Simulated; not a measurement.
Input

```
crystal:
  lattice:
    - [0.0, 3.387, 3.387]
    - [3.387, 0.0, 3.387]
    - [3.387, 3.387, 0.0]
  atoms:
    - { symbol: Nb, position: [0.5, 0.5, 0.5] }
    - { symbol: Nb, position: [0.75, 0.75, 0.75] }
    - { symbol: Co, position: [0.125, 0.125, 0.125], spin: 0.45 }
    - { symbol: Co, position: [0.625, 0.125, 0.125], spin: 0.45 }
    - { symbol: Co, position: [0.125, 0.125, 0.625], spin: 0.45 }
    - { symbol: Co, position: [0.125, 0.625, 0.125], spin: 0.45 }
basis:
  ecutwfc: 420
kpoints:
  mp_grid: { grid: [10, 10, 10] }
hamiltonian:
  xc: pbe
scf:
  occupations: { method: gaussian, width: 0.1 }
output:
  forces: true
  stress: true
  eigenvalues: true
  populations: true
  write_density: true
  write_potential: true
  elf: true
  volumetric_format: npy
magnetization:
  spin_polarized: true
```

Run with:

```sh
dft run input.yaml --threads 1 --pin off --max-ram 2560MiB --backend cpu --events-out ev --progress --plain --runs-dir out
```

Below, planes, directions and counts refer to the conventional cell (a = 6.77 Å, b = 6.77 Å, c = 6.77 Å, α = 90.00°, β = 90.00°, γ = 90.00°).

Space group Fd-3m; computed pressure about −4 GPa in this cell; spin-polarised.

Level of theory: DFT PBE, scalar-relativistic, plane waves, PAW.

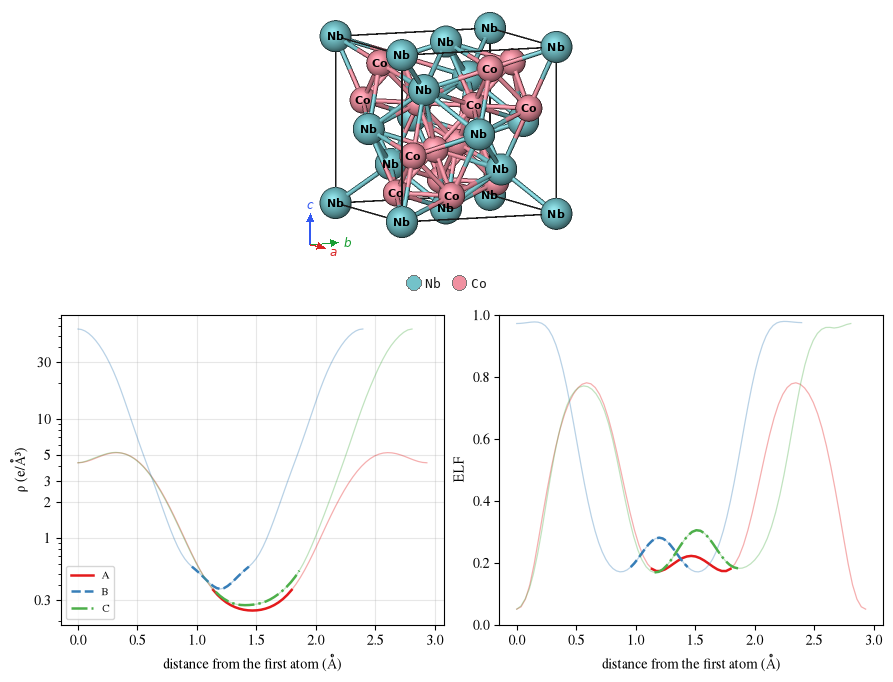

NbCo2. Valence charge density (pseudo) and electron localisation function along straight lines between neighbouring atoms. Thin, pale parts lie inside the atomic spheres. The structure is drawn too.

Core electrons are frozen (PAW), and the valence fields are smoothed inside the atomic spheres.

Which curve belongs to which contact (Co–Co, Nb–Co and Nb–Nb)? The first atom named is at distance zero.

Curve A: Nb–Nb (2.93 Å): ρ is about 0.24 e/Å³ halfway; the ELF is about 0.20 at the midpoint (no shared electron pair shows on this line). Curve B: Co–Co (2.39 Å): ρ at the midpoint is about 0.37 e/Å³; the ELF is about 0.30 at the midpoint; no shared electron pair shows on this line. Curve C: Nb–Co (2.81 Å): ρ at the midpoint is about 0.27 e/Å³; the ELF is about 0.25 at the midpoint: no shared electron pair shows on this line.

Cost: a run of the PBE single point behind this (6 atoms in its input) took 48 s of wall time on one thread of Arm Neoverse V2, with a peak memory of 0.6 GiB. The host was shared with other jobs. The program was a development build.
